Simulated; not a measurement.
WSe$_{2}$

The calculation's input:

```
crystal:
  lattice:
    - [0.0, -5.7435039201, 0.0]
    - [4.9740203015, -2.87175196, 0.0]
    - [0.0, -1.9145013067, 6.8947970457]
  atoms:
    - { symbol: W, position: [0.6659955648, 0.6666666667, 0.0020133057] }
    - { symbol: W, position: [0.3326622314, 0.3333333333, 0.0020133057] }
    - { symbol: W, position: [0.9993288981, 0.0, 0.0020133057] }
    - { symbol: Se, position: [0.2523464523, 0.6666666667, 0.242960643] }
    - { symbol: Se, position: [0.919013119, 0.3333333333, 0.242960643] }
    - { symbol: Se, position: [0.5856797857, 1.0, 0.242960643] }
    - { symbol: Se, position: [0.4129579829, 0.6666666667, 0.7611260513] }
    - { symbol: Se, position: [0.0796246496, 0.3333333333, 0.7611260513] }
    - { symbol: Se, position: [0.7462913162, 0.0, 0.7611260513] }
basis:
  ecutwfc: 500
kpoints:
  mp_grid: { grid: [6, 6, 4] }
hamiltonian:
  xc: r2scan
scf:
  occupations: { method: gaussian, width: 0.02 }
output:
  forces: true
  stress: true
  eigenvalues: true
  write_density: true
  write_potential: true
  elf: true
  volumetric_format: npy
relax:
  adjacent_minimum: "off"
  f_tol: 0.015
  max_steps: 60
  cell: { stress_tol: 0.15 }
```

Launched as:

```sh
dft run input.yaml --threads 2 --pin off --max-ram 5120MiB --backend cpu --events-out ev --progress --plain --runs-dir out
```

Space group R3m; a cell that goes back to a database of computed crystals (as listed there, or changed since), not necessarily the ambient phase.

Method: DFT r2SCAN, scalar-relativistic, plane waves, PAW.

Core electrons are frozen (PAW), and the valence fields are smoothed inside the atomic spheres.

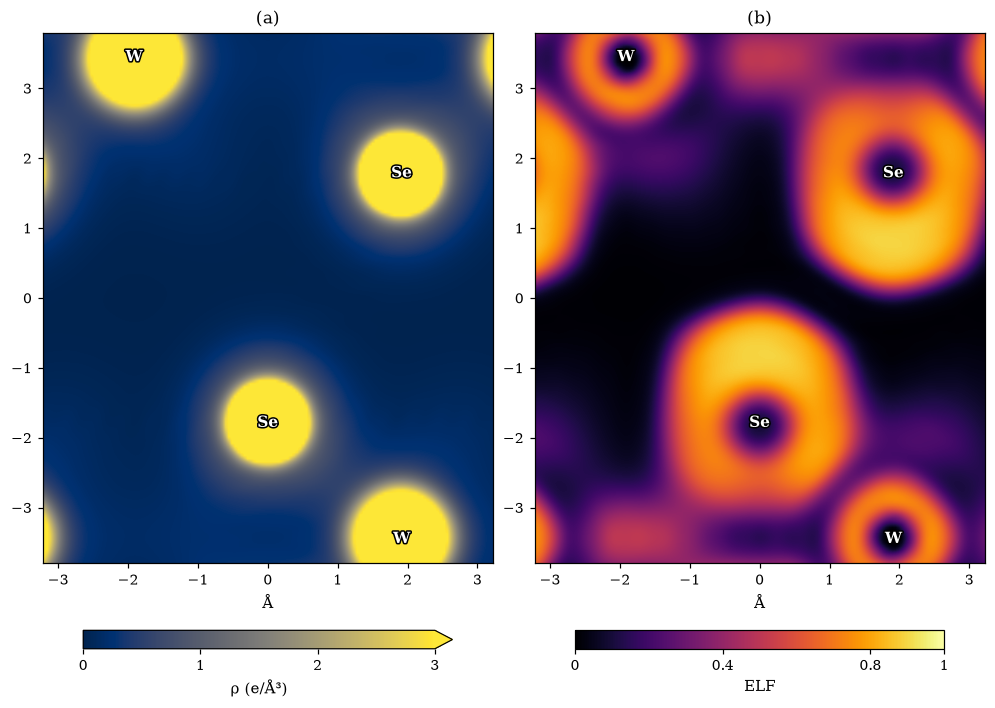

Figure 1. (a) valence electron density; (b) electron localisation function on the (010) plane of the calculation cell.

What does the map show?

Answer.
- The section cuts through W and Se sites.
- W–Se (2.53 Å): ρ is about 0.56 e/Å³ halfway; the ELF is about 0.55 at the midpoint.
- Between the atoms the lowest density in this plane is 0.009 e/Å³.
- The features right at W lie inside the PAW spheres, where the map follows smoothed inner orbitals and isn't to be read closely.

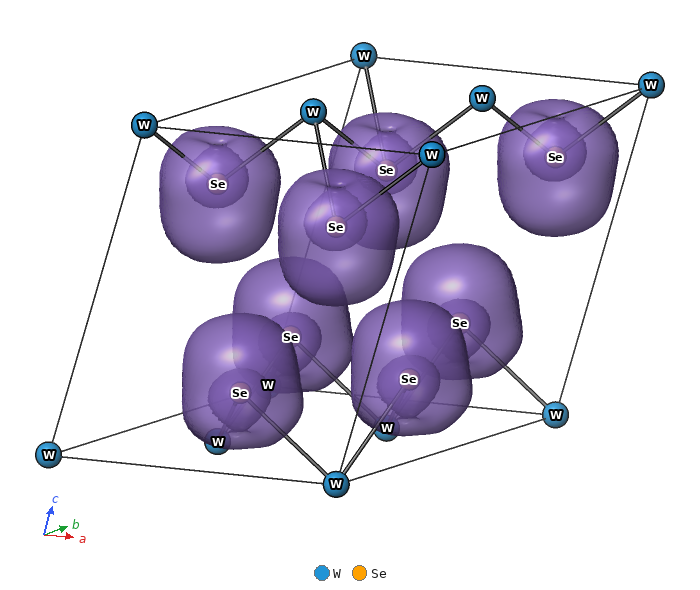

Figure 2. Isosurface of the electron localisation function at 0.65 (purple), seen at an oblique angle. Core shells and regions of very low density are left out. Sticks mark near contacts.

What do the ELF domains correspond to?

Answer. The surface consists of six regions wrapped around Se (the valence shell of each), counted in one cell of 9 atoms. Regions shared between cells count once.

Does the calculation make it a metal, or give it a gap?

Answer. It is gapped, with a Kohn–Sham gap of 1.4 eV on the k-point mesh (the band edges may lie off the mesh, which would make the gap smaller).

Run time: the r2SCAN cell relaxation behind this (9 atoms in its input) took 2.4 min (wall time) on 2 threads of Arm Neoverse V2, with a peak memory of 1.3 GiB. The host was shared, and the program was a development build.
